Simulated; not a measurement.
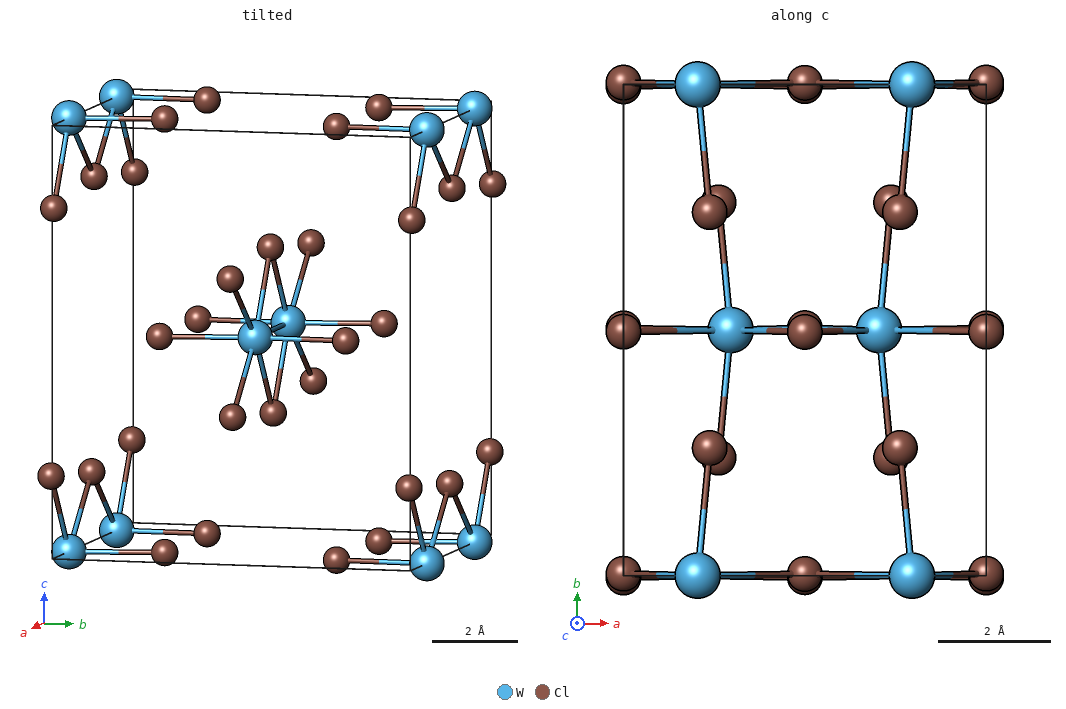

Ball-and-stick drawing of the structure, looking slightly off an axis and along the c axis. Atoms at the boundary of the drawn cell (a repeat of the simulation cell) (the box) are drawn once for each face, edge or corner they touch.

Cell constants: a = 6.507 Å, b = 8.811 Å, c = 10.303 Å, α = 89.53°, β = 90.00°, γ = 90.00°.

The composition is WCl4.

Q: What is the coordination of W?

A: Six Cl and one W (about 2.3 to 2.5 Å to Cl, 2.7 Å to W).

Q: How far does the bonding extend?

A: The bonds build WCl4 chains along [100].

The structure was taken from a structure listed in the Materials Project. Earlier steps of the study may have refined or changed the cell and positions. An electronic-structure calculation with the program was run on it.

Timing: the PBE single point behind this (10 atoms in its input) needed 5.8 min of wall time on one thread of Intel Xeon 6975P-C (Granite Rapids), with a peak memory of 2 GiB. The host was shared with other jobs. The program was a development build.
